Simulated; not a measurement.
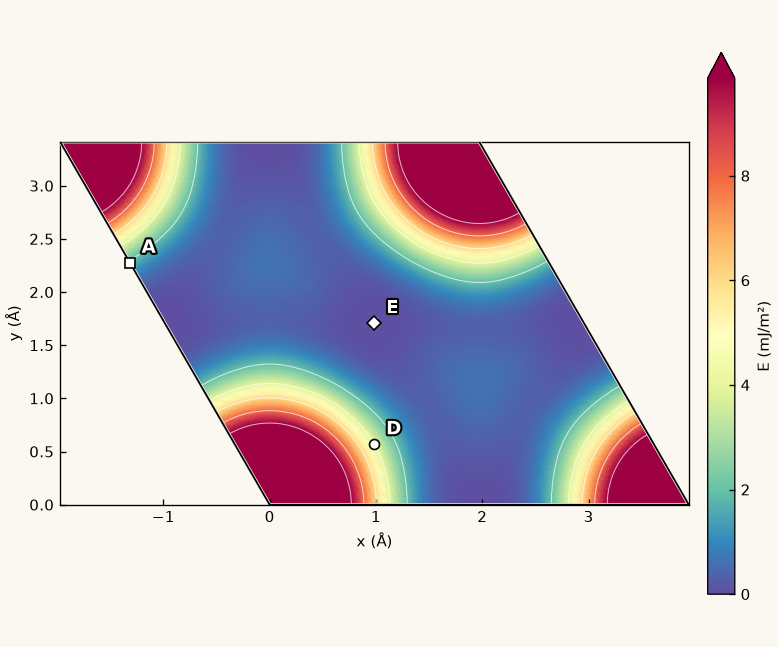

A bilayer of two TePt sheets, the upper one turned by 180 degrees about the normal (8 atoms in the cell). The upper layer of a bilayer is slid over the lower one; relaxed at each slide: nothing; the origin of the map has Te5 above Te4; the distance between the facing planes is held at 3.73 Å. Places are given modulo a cell vector. The map is drawn in real space over the plane of the slide. The scan uses a 6 × 6 grid; 7 points were computed and 29 follow by symmetry. Energies: mJ/m², counted from the lowest grid point. At a held distance the lowest stacking need not be the one that binds best once the distance relaxes. These are results of an electronic-structure code, DFT PBE+D3(BJ), scalar-relativistic, plane waves, PAW, not measurements. Settings: cutoff 420 eV, k-mesh 9×9×1, gaussian smearing 0.1 eV, no spin polarisation.

Drawn: a smooth colour map with a few white contour lines, the outline of one cell of the plane, one colour for all values above the top of the scale, lettered points. Between grid points the surface is interpolated.

Rank the lettered points by energy, lowest first.

Answer. E (0.0 mJ/m²), A (1.8 mJ/m²), D (4.0 mJ/m²).

PAW datasets: the set soft_1.

The run behind this (8 atoms in its input) took 9.7 min of wall time on one thread of Arm Neoverse V1. Launch command: `dft run input.yaml --threads 1 --pin off --max-ram 3072MiB --backend cpu --events-out ev --progress --plain --runs-dir out`. The host was shared, and the program was a development build.
